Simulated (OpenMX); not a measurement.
# A series of single points on Mg

System: Mg (P6₃/mmc, 4 atoms in the cell).
Method: Kohn-Sham DFT of a periodic cell, PBE, OpenMX 2013 PBE set, no spin polarisation (OpenMX 3.8.5).

The 7 runs differ only in the geometry, by an even scaling of the cell at fixed fractional positions. The structure derives from a Materials Project entry.

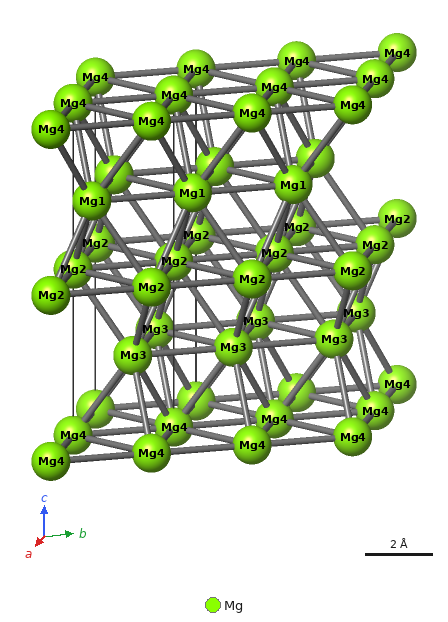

Figure 1. The structure of run 4 (ball-and-stick view of the cell of the calculation, repeated 2 × 3 × 1, seen slightly off an axis; atoms are numbered from 1 in the order of the input).

## Input of run 4
```
System.CurrrentDirectory             ./
System.Name                          Mg
DATA.PATH                            ./DFT_DATA13
level.of.stdout                      1
level.of.fileout                     0
Species.Number                       1
<Definition.of.Atomic.Species
  Mg  Mg7.0-s3p2d1           Mg_PBE13
Definition.of.Atomic.Species>

Atoms.Number                         4
Atoms.SpeciesAndCoordinates.Unit     FRAC
<Atoms.SpeciesAndCoordinates
    1  Mg    0.6666666667    0.3333333333    0.7500000000   4.000  4.000
    2  Mg    0.0000000000    0.0000000000    0.5000000000   4.000  4.000
    3  Mg    0.3333333333    0.6666666667    0.2500000000   4.000  4.000
    4  Mg    0.0000000000    0.0000000000    0.0000000000   4.000  4.000
Atoms.SpeciesAndCoordinates>

Atoms.UnitVectors.Unit               Ang
<Atoms.UnitVectors
     3.1768261656    0.0000000000    0.0000000000
    -1.5884130828    2.7512121628    0.0000000000
     0.0000000000    0.0000000000   10.3188620100
Atoms.UnitVectors>

scf.XcType                           GGA-PBE
scf.SpinPolarization                 off
scf.ElectronicTemperature            580.226
scf.energycutoff                     500.0
scf.maxIter                          100
scf.EigenvalueSolver                 band
scf.Kgrid                            11 11 3
scf.Mixing.Type                      rmm-diisk
scf.Init.Mixing.Weight               0.05
scf.Min.Mixing.Weight                0.001
scf.Max.Mixing.Weight                0.3
scf.Mixing.History                   25
scf.Mixing.StartPulay                8
scf.criterion                        1.0e-8
scf.stress.tensor                    on
MD.Type                              nomd
```

Command:
```bash
openmx Mg.dat -nt 1 > Mg.std
```

Run 5 has the same physical settings and fractional positions; its lattice vectors (Å) are:
```
   3.197865    0.000000    0.000000
  -1.598933    2.769433    0.000000
   0.000000    0.000000   10.387201
```

## Results, with one run withheld

```tsv
run	volume per atom (Å³)	free energy per atom, from the lowest run given (meV)
1	21.194	21.05
2	21.645	11.01
3	22.096	4.13
4	22.547	0.23
5	22.998	?
6	23.449	0.00
7	23.900	3.26
```

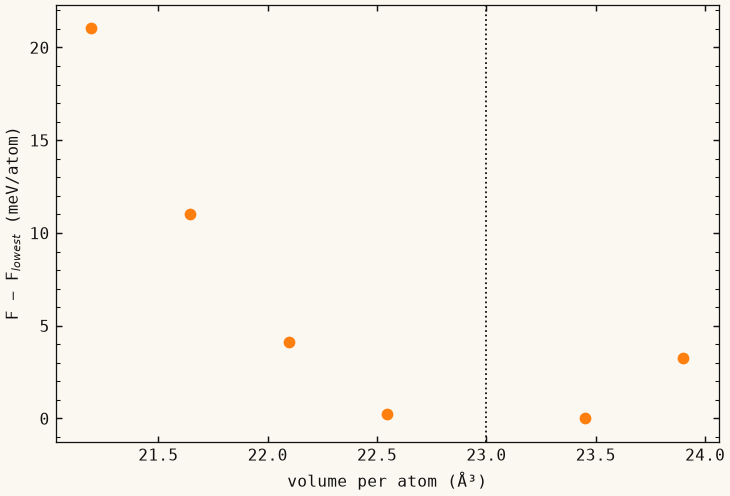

Figure 2. Free energy per atom of the runs given; the dotted line marks run 5.

Estimate the energy of run 5 from the others.

A cubic polynomial in V^(−2/3) (the Birch–Murnaghan form), fitted to the 6 runs given, misses them by at most 0.02 meV per atom. With x = V^(−2/3) − 0.12570 Å⁻², it reads F = 0.91108 + 1908.8 x + 4.5619e+05 x² − 13204 x³ (meV per atom). At run 5 it gives −1.08 meV per atom, and the run itself gives −1.06. The fit has its minimum at 23.011 Å³ per atom, where V d²F/dV² gives 43.1 GPa. Cell shape and fractional positions are held, so this is the stiffness under even scaling; the relaxed bulk modulus wasn't computed.

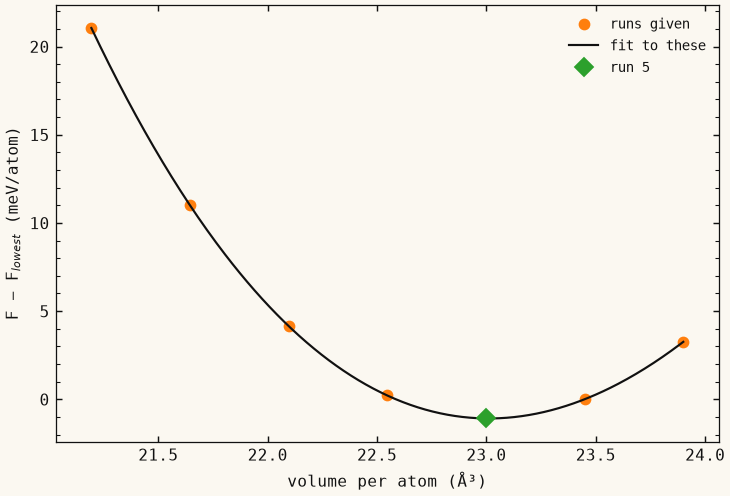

Figure 3. The fit and the withheld run.

## Some lines of the output (run 5)
```
[...]
  Cell_Volume =    620.791865877534 (Bohr^3)
        Total energy (Hartree) at MD = 1
   kloop=0
   kloop=1
   kloop=181
```

Notes: With a small basis of atomic orbitals these values can differ much from converged plane-wave results.

Timing: 7 timed runs behind this (PBE single point; inputs of 4 atoms) took 96 s to 1.8 min of wall time each (median 1.7 min), on one thread of Arm Neoverse V1. The hosts were shared, so the times are rough.
